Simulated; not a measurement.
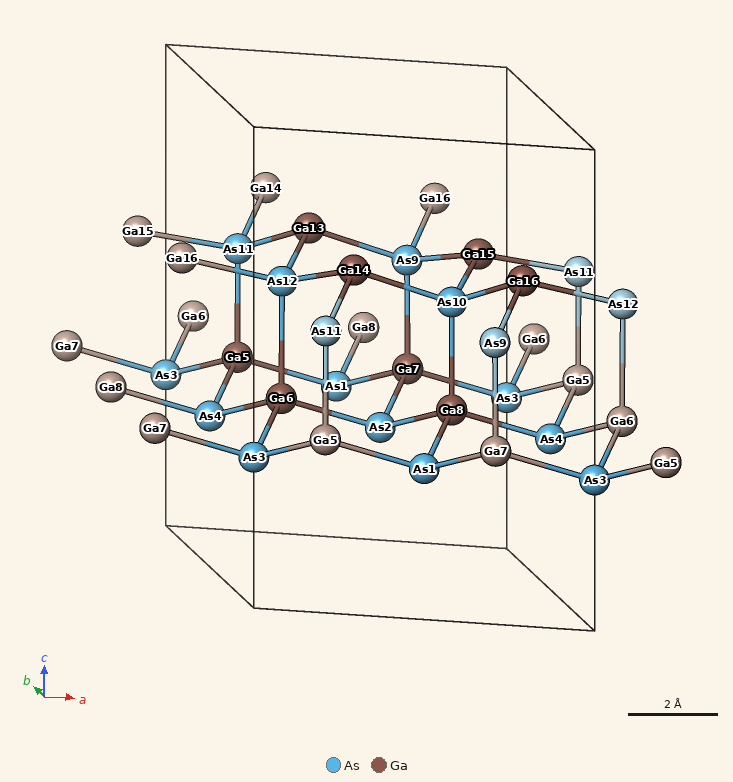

The input geometry (ball-and-stick view of the cell of the calculation, with the vacuum cut short, seen slightly off an axis; neighbours outside the cell are drawn fainter; atoms are numbered from 1 in the order of the input). An atom can appear more than once, as a periodic image. Near neighbours in the periodic cell (some may lie outside the picture): As has 3 Ga at 2.46 Å; Ga has 4 As at 2.46 to 2.74 Å; As has 4 Ga at 2.41 to 2.74 Å; Ga has 3 As at 2.41 to 2.46 Å.

Single-point calculation of GaAs (part 1 of 2)

- system: GaAs (slab, 16 atoms in the cell)
- method: DFT PBE+D3(BJ), scalar-relativistic, plane waves, PAW, no spin polarisation

The structure derives from an entry of the Crystallography Open Database. It belongs to a series of runs on one base structure; here: the slab at its places in the relaxed adsorbed structure. Figures and captions count atoms from 1; the log counts them from 0 in places.

## Output
```
Engine: dft, x86_64-unknown-linux-gnu
Pseudopotentials: kind: paw
Pseudopotential: As, paw, valence charge 15, recommended cutoff 420 eV (normal), As.paw
Pseudopotential: Ga, paw, valence charge 13, recommended cutoff 420 eV (normal), Ga.paw
Functional definition: PBE
  parameter kappa = 0.804
  parameter beta = 0.06672455060314922
  exchange = pbe_x(kappa = kappa, mu = beta*pi^2/3)
  correlation = pbe_c(beta = beta)
Crystal: 16 atoms, lattice volume = 1343.053 Å³
Basis set: ecut = 420 eV, 26271 PW (Γ), exchange–correlation on 108×108×324 points (8 copies of the dense FFT grid, shifted against one another)
Bands: 135, of which v1, the nominal top of the filled ones, is band 112 counted from 1 (111 counted from 0)
Symmetry: 1 space group operations
Space group: P1 (ITA 1), of the structure as read, at distance tolerance 1.1e-4 Å
k-points: 4
Non-local potential: As, projectors of the file, l = 0: 2, l = 1: 2, l = 2: 3, l = 3: 1
Non-local potential: Ga, projectors of the file, l = 0: 2, l = 1: 2, l = 2: 3, l = 3: 1
PAW form: soft (Blöchl's): semilocal exchange-correlation on the pseudo side does not see the compensation charge
PAW one-centre angular grid: As, 590 points (default); XC on 64 Gauss nodes
PAW one-centre angular grid: Ga, 590 points (default); XC on 64 Gauss nodes
Initial density: superposition of atomic densities (neutral atoms: chi_scale 0, normalization atom), corrected by the library's trained network
Initial wavefunctions: pseudopotential atomic-orbital guess
Functional: x = pbe(κ = 0.804, μ = 0.2195149727645171), c = pbe(β = 0.06672455060314922)
SCF iter   1: F=—  HF=-69115.716079 eV  |F-HF|=—  |Δ(HF+E_count)|=         —  Δρ=2.62e-3  dr2=1.11e0  ethr=1.77e-3  p=0.510 e·Å  D=6.88e-2 V/Å  ΔV_dip=-1.66 eV  dr2_dipole=3.15e-1  V_vac-E_F(+/−)=3.52/5.18 eV  ⟨swp⟩=6.8  Hψ=2097  notcnv=0  defer=11
efield: sawtooth ramp at fractional position 0.9006 (placed from the atoms, in the widest stretch of the axis that holds none; the zero of the levels goes with the place), width 0.0400; the density the first Hamiltonian is built on has a dipole p = 0.510 e·Å; the dipole correction subtracts the counter field D = 6.88e-2 V/Å, which shifts the + side's vacuum level by -1.66 eV against the − side's; the planar-averaged density in the ramp window peaks in size at 2.7e-6 e/Å³
preconditioner: auto → Resta (q_TF=auto, 2.024 Å⁻¹)  ε∞=1.8  [insulator: Δε(μ)=0.363 eV  Ē_g=13.752 eV  σ=0.050 eV  W_gap=1.00  n_scr=188 (ndim 8)  ℏωp=12.2 eV  f_vac=0.679  D(μ)=0.00/eV (n_scr^D=0)  ε∞_Penn≈1.8  vacuum switching on, ρ_ref=1.4e-2 e/Å³]
SCF iter   2: F=—  HF=-69117.864929 eV  |F-HF|=—  |Δ(HF+E_count)|=    2.15e0  Δρ=1.57e-2  dr2=5.68e1  ethr=4.94e-4  p=1.148 e·Å  D=1.55e-1 V/Å  ΔV_dip=-3.72 eV  dr2_dipole=1.89e1  V_vac-E_F(+/−)=2.47/6.19 eV  ⟨swp⟩=3.0  Hψ=735  notcnv=0  defer=66  recentre
preconditioner: auto → LDOS  [metal: Δε(μ)=0.060 eV  Ē_g=13.522 eV  σ=0.050 eV  W_gap=0.48  n_scr=188 (ndim 8)  ℏωp=12.2 eV  f_vac=0.680  D(μ)=35.27/eV (n_scr^D=226)  β→1.0]
SCF iter   3: F=—  HF=-69115.661516 eV  |F-HF|=—  |Δ(HF+E_count)|=    2.20e0  Δρ=2.02e-3  dr2=7.27e-1  ethr=4.94e-4  p=0.540 e·Å  D=7.28e-2 V/Å  ΔV_dip=-1.75 eV  dr2_dipole=2.04e-1  V_vac-E_F(+/−)=3.46/5.21 eV  ⟨swp⟩=3.0  Hψ=718  notcnv=0  defer=35
SCF iter   4: F=—  HF=-69115.605247 eV  |F-HF|=—  |Δ(HF+E_count)|=   5.63e-2  Δρ=1.08e-3  dr2=8.28e-2  ethr=3.25e-4  p=0.595 e·Å  D=8.02e-2 V/Å  ΔV_dip=-1.93 eV  dr2_dipole=2.08e-2  V_vac-E_F(+/−)=3.32/5.25 eV  ⟨swp⟩=2.0  Hψ=629  notcnv=0  defer=68
SCF iter   5: F=—  HF=-69115.627720 eV  |F-HF|=—  |Δ(HF+E_count)|=   2.25e-2  Δρ=2.62e-3  dr2=1.22e0  ethr=3.70e-5  p=0.633 e·Å  D=8.53e-2 V/Å  ΔV_dip=-2.05 eV  dr2_dipole=3.37e-1  V_vac-E_F(+/−)=3.23/5.28 eV  ⟨swp⟩=2.0  Hψ=607  notcnv=0  defer=68  recentre
SCF iter   6: F=—  HF=-69115.620814 eV  |F-HF|=—  |Δ(HF+E_count)|=   6.91e-3  Δρ=1.33e-3  dr2=3.16e-1  ethr=3.70e-5  p=0.583 e·Å  D=7.85e-2 V/Å  ΔV_dip=-1.89 eV  dr2_dipole=8.52e-2  V_vac-E_F(+/−)=3.36/5.25 eV  ⟨swp⟩=2.0  Hψ=607  notcnv=0  defer=68
SCF iter   7: F=—  HF=-69115.611244 eV  |F-HF|=—  |Δ(HF+E_count)|=   9.57e-3  Δρ=1.03e-3  dr2=1.88e-1  ethr=3.70e-5  p=0.593 e·Å  D=7.99e-2 V/Å  ΔV_dip=-1.92 eV  dr2_dipole=5.09e-2  V_vac-E_F(+/−)=3.33/5.25 eV  ⟨swp⟩=1.0  Hψ=624  notcnv=0  defer=68
SCF iter   8: F=—  HF=-69115.603764 eV  |F-HF|=—  |Δ(HF+E_count)|=   7.48e-3  Δρ=4.41e-4  dr2=3.46e-2  ethr=3.70e-5  p=0.603 e·Å  D=8.13e-2 V/Å  ΔV_dip=-1.96 eV  dr2_dipole=9.32e-3  V_vac-E_F(+/−)=3.30/5.26 eV  ⟨swp⟩=1.0  Hψ=472  notcnv=0  defer=68
SCF iter   9: F=—  HF=-69115.602669 eV  |F-HF|=—  |Δ(HF+E_count)|=   1.09e-3  Δρ=7.38e-5  dr2=1.00e-3  ethr=1.54e-5  p=0.609 e·Å  D=8.20e-2 V/Å  ΔV_dip=-1.97 eV  dr2_dipole=2.80e-4  V_vac-E_F(+/−)=3.29/5.26 eV  ⟨swp⟩=1.0  Hψ=472  notcnv=0  defer=68
SCF iter  10: F=—  HF=-69115.602664 eV  |F-HF|=—  |Δ(HF+E_count)|=   5.40e-6  Δρ=1.09e-5  dr2=1.48e-5  ethr=4.47e-7  p=0.608 e·Å  D=8.19e-2 V/Å  ΔV_dip=-1.97 eV  dr2_dipole=3.73e-6  V_vac-E_F(+/−)=3.29/5.26 eV  ⟨swp⟩=1.0  Hψ=472  notcnv=0  defer=68
SCF iter  11: F=—  HF=-69115.602865 eV  |F-HF|=—  |Δ(HF+E_count)|=   2.01e-4  Δρ=1.52e-5  dr2=3.47e-5  ethr=6.62e-9  p=0.607 e·Å  D=8.18e-2 V/Å  ΔV_dip=-1.97 eV  dr2_dipole=9.36e-6  V_vac-E_F(+/−)=3.29/5.26 eV  ⟨swp⟩=2.0  Hψ=586  notcnv=0  defer=68
SCF iter  12: F=—  HF=-69115.602864 eV  |F-HF|=—  |Δ(HF+E_count)|=   3.58e-7  Δρ=9.74e-6  dr2=1.54e-5  ethr=6.62e-9  p=0.608 e·Å  D=8.19e-2 V/Å  ΔV_dip=-1.97 eV  dr2_dipole=4.09e-6  V_vac-E_F(+/−)=3.29/5.26 eV  ⟨swp⟩=1.0  Hψ=472  notcnv=0  defer=68
SCF iter  13: F=—  HF=-69115.602864 eV  |F-HF|=—  |Δ(HF+E_count)|=   1.86e-7  Δρ=3.56e-6  dr2=1.87e-6  ethr=6.62e-9  p=0.608 e·Å  D=8.19e-2 V/Å  ΔV_dip=-1.97 eV  dr2_dipole=4.65e-7  V_vac-E_F(+/−)=3.29/5.26 eV  ⟨swp⟩=1.0  Hψ=472  notcnv=0  defer=68
SCF iter  14: F=-69115.602864 eV  HF=-69115.602864 eV  |F-HF|=4.63e-8  |Δ(HF+E_count)|=   1.93e-8  Δρ=1.18e-6  dr2=8.21e-8  ethr=4.46e-11  p=0.608 e·Å  D=8.19e-2 V/Å  ΔV_dip=-1.97 eV  dr2_dipole=1.12e-8  V_vac-E_F(+/−)=3.29/5.26 eV  ⟨swp⟩=14.8  Hψ=2653  notcnv=0
SCF 1 converged in 14 iterations: F = -69115.602864 eV  dr2 = 8.21e-8
  greatest PAW one-centre occupation: 0.999 electrons in one spin orbital (limit 2), on the As atom at site 3 (counted from 0), in its partial waves of l = 2
```

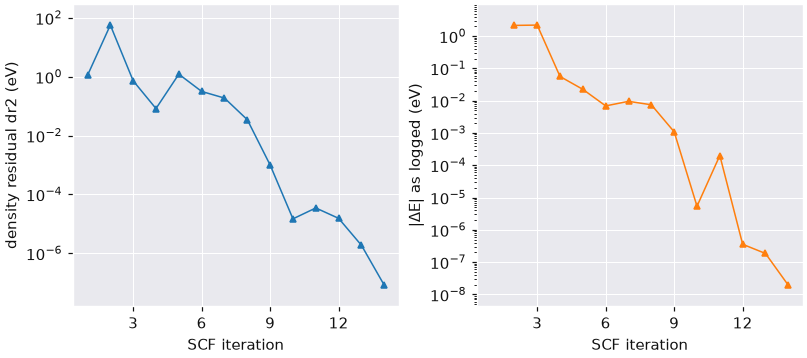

Convergence of the self-consistent field: density residual dr2 and size of the energy change against the SCF iteration. The residual falls unevenly and jumps up by a factor of two or more 3 times on the way down.

```
SCF converged after 14 iterations
Free energy (F): -69115.602864 eV
Harris-Foulkes:  -69115.602864 eV  (|F-HF|=4.63e-8)
Internal energy: -69115.581054 eV  (E = F + TS)
E sigma→0 (E₀):  -69115.591959 eV
Entropy (-TS):   -0.021810 eV (-1.363 meV/atom)
Fermi energy:    -0.845223 eV
Dipole field:    D = 0.081916 V/Å  (p = 0.607993 e·Å, saw-weighted, corrected)
Work function:   Φ+ = 3.2898 eV   Φ− = 5.2615 eV
Levels:          The Fermi level and band energies are counted from a zero that moves with the ramp; work functions are not
--- Per-component energies (eV) ---
  E_band       = -4554.761106
  E_kinetic    = 1741.187007
  E_local      = -212348.262921  (includes V_loc(G=0)·N_el)
  E_nonlocal   = -1974.744547
  E_hartree    = 105265.503263
  E_xc         = -1180.443474
  E_vxc        = -1088.571456  (∫ρ·V_xc dr)
  E_paw        = -30582.042307  (= ΣΔE_a)
  E_vpaw       = -1416.448061  (= ΣTr[D̂ρ^β])
  E_aug_tail   = -0.000930  (compensation charges beyond the density's cutoff)
  E_efield     = 0.024902  (sawtooth field / dipole correction)
  E_vefield    = 1.091813  (∫n·V_field dr)
  E_ewald      = 69966.571307
  E_disp       = -3.373353  (pairwise vdW)
  E_smearing   = -0.021810  (= −TS)
  E_closure    = -0.000000  (closes the sum)
  Σ components = -69115.602864   (vs F -69115.602864, Δ=0.00e0)
--- Forces (eV/Å), atoms counted from 1 ---
  atom   1  As     0.00020117     0.00004466     0.23181705
  atom   2  As     0.01428501     0.00817766     0.34439880
  atom   3  As     0.00455978    -0.01185537     0.34594259
  atom   4  As    -0.00795414     0.00975007     0.34598798
  atom   5  Ga     0.07584416     0.04390482    -0.67288494
  atom   6  Ga    -0.00254051    -0.00147357    -0.17078631
  atom   7  Ga    -0.07709662     0.03925323    -0.70078432
  atom   8  Ga    -0.00463240    -0.08630472    -0.70056277
  atom   9  As    -0.25476419     0.10665813     0.71942888
  atom  10  As    -0.03424054    -0.27401107     0.71881936
  atom  11  As     0.20493045     0.11861561     0.62995718
  atom  12  As    -0.00948230    -0.00555560     0.13611583
  atom  13  Ga     0.07821650    -0.14370056    -0.39658602
  atom  14  Ga    -0.08613029     0.13904818    -0.39640762
  atom  15  Ga    -0.00468486    -0.00236857    -0.03841191
  atom  16  Ga     0.10348260     0.05981367    -0.39611004
  max |Σ_I F_I| component: 6.63e-5 eV/Å
--- Band table (eV) ---
  k-point 0: bands = ["-36.8540", "-36.8453", "-36.8448", "-36.8385", "-36.8342", "-36.8302", "-36.8300", "-36.8228", "-36.8225", "-36.8085", "-36.8052", "-36.7984", "-36.7979", "-36.7960", "-36.7951", "-36.7764", "-36.7596", "-36.7592", "-36.7288", "-36.7287", "-35.5649", "-35.5646", "-35.5633", "-35.5633", "-35.5624", "-35.5622", "-35.5605", "-35.5602", "-35.5597", "-35.5574", "-35.5569", "-35.5560", "-35.5541", "-35.5539", "-35.5532", "-35.5123", "-35.5122", "-35.5045", "-35.5028", "-35.5024", "-16.6677", "-16.6247", "-16.6224", "-16.5366", "-16.5340", "-16.4751", "-16.4469", "-16.4345", "-16.4312", "-16.4142", "-16.4061", "-16.4034", "-16.3946", "-16.3936", "-16.3426", "-16.3407", "-16.3324", "-16.3150", "-16.3017", "-16.2968", "-15.5098", "-15.4837", "-15.4823", "-15.4717", "-15.4473", "-15.4471", "-15.4255", "-15.4041", "-15.4034", "-15.4029", "-15.3922", "-15.3919", "-15.3508", "-15.3506", "-15.3500", "-15.3332", "-15.3328", "-15.3108", "-15.3006", "-15.3004", "-13.5357", "-12.1755", "-12.1626", "-12.0714", "-11.9838", "-10.6628", "-10.6622", "-10.6443", "-8.1260", "-7.9519", "-7.9309", "-7.0276", "-7.0272", "-6.9752", "-6.2597", "-3.8886", "-3.8802", "-3.7040", "-3.6983", "-3.6600", "-3.5383", "-3.1783", "-2.3264", "-2.3182", "-2.2338", "-2.2321", "-2.2228", "-2.1151", "-2.1146", "-2.0582", "-0.8742", "-0.8739", "-0.5834", "-0.5432", "-0.5408", "-0.1840", "0.1077", "0.2458", "0.6391", "0.6567", "0.9971", "1.1814", "1.3594", "1.3604", "2.2490", "2.2553", "2.2608", "2.4882", "2.8612", "2.8874", "3.3992", "3.9123", "3.9137", "3.9508", "4.2058"]
```

Timing: the PBE+D3(BJ) single point behind this (16 atoms in its input) needed 8.1 s of wall time on 4 threads of Intel Xeon 6975P-C (Granite Rapids), with a peak memory of 3.5 GiB. The command was `dft run input.yaml --threads 4 --pin off --max-ram 10240MiB --backend cpu --events-out ev --progress --plain --runs-dir out`. The host was shared, so the time is rough. The program was a development build.
